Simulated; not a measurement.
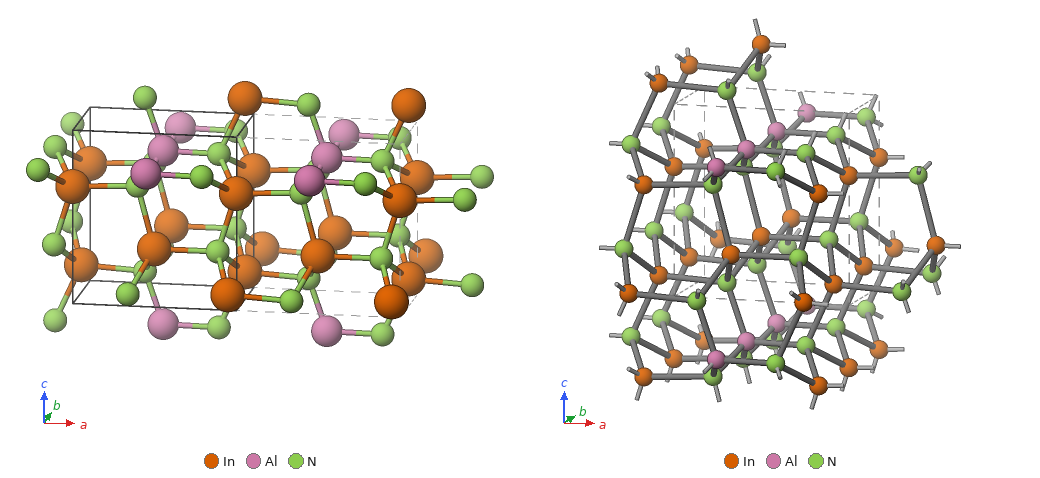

Left: the structure. Right: its underlying net. Nodes are coloured by element. Edges to nodes outside the piece are drawn as stubs.

System AlIn3N4 (space group Pm, No. 6); source of the atomic positions: the end point of a relaxation with the program, DFT PBE, scalar-relativistic, plane waves, PAW.

Bonds are taken as Al–N below 2.3 Å and In–N below 2.5 Å; no other contact counts. The graph is simplified in the usual way: terminal and isolated atoms are pruned, two-connected atoms become edges.

The result is a uninodal 4-connected, three-periodic net: In, Al and N are 4-connected nodes. It is the lon net, known from lonsdaleite, wurtzite and tridymite. It is a single net, without interpenetration.

```tsv
node	links	point symbol	coordination sequence
In, Al and N	4	6⁶	4 12 25 44 67 96 130 170
```

The PBE cell relaxation behind this (8 atoms in its input) took 4.2 min (wall time) on one thread of Intel Xeon 6975P-C (Granite Rapids), with a peak memory of 0.81 GiB. The host was shared with other jobs. The program was a development build.
